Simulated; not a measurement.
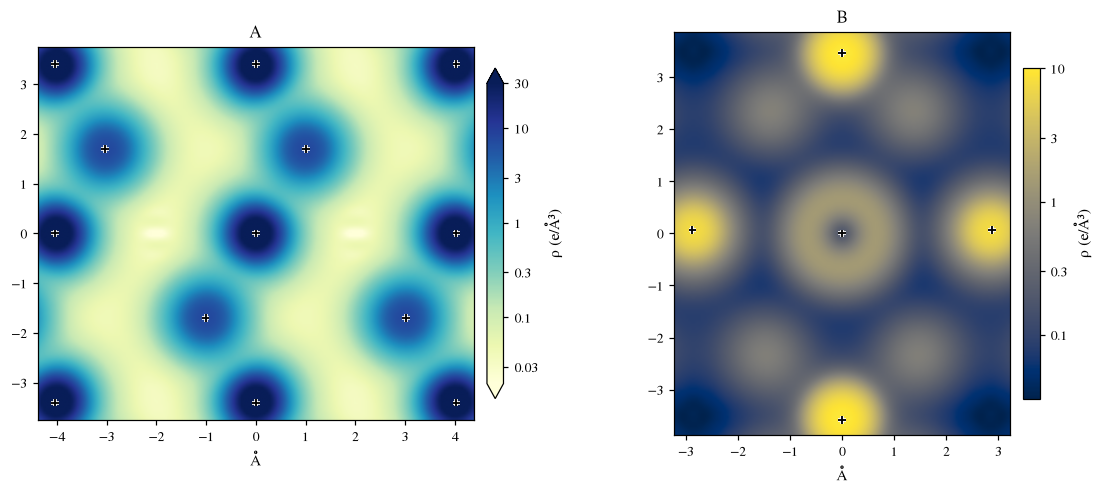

The valence electron density of 2 systems, each on a plane through atoms (crosses mark nuclei in the plane).

The calculation used an electronic-structure code, Kohn-Sham DFT of a periodic cell, PBE, built-in PAW.

System 1: BaTiO3, the (101) plane of the conventional cell. Space group Amm2; not relaxed (largest force 0.4 eV/Å); computed pressure about −4 GPa in this cell.

System 2: CuO, the (011̄) plane of the conventional cell. Space group Cccm; a cell that goes back to a database of computed crystals (as listed there, or changed since), not necessarily the ambient phase; computed pressure about −4 GPa in this cell.

```
Cu O
1.0
     4.03434    0.00000    0.00000
     0.00000    4.36378    0.00000
     0.00000    0.00000    5.22378
Cu O
4 4
Cartesian
  1.0086 3.2728 2.6119
  3.0258 1.0909 2.6119
  1.0086 1.0909 0.0000
  3.0258 3.2728 0.0000
  0.0000 2.1819 3.9178
  2.0172 0.0000 3.9178
  0.0000 2.1819 1.3059
  2.0172 0.0000 1.3059
```

Match each panel to its system.

Panel A is system 2, CuO: the plane holds Cu and O. Cu–O (1.98 Å): ρ is about 0.61 e/Å³ halfway. Panel B is system 1, BaTiO3: the plane holds Ba, Ti and O.

Cost: of two timed runs behind this (PBE single point; inputs of 4 to 5 atoms), the shorter took 4 s of wall time and the longer 14 s, on 2 threads of AMD EPYC (Zen 3) or AMD EPYC 7R43 (Zen 3). The hosts were shared, so the times are rough. The program was a development build.
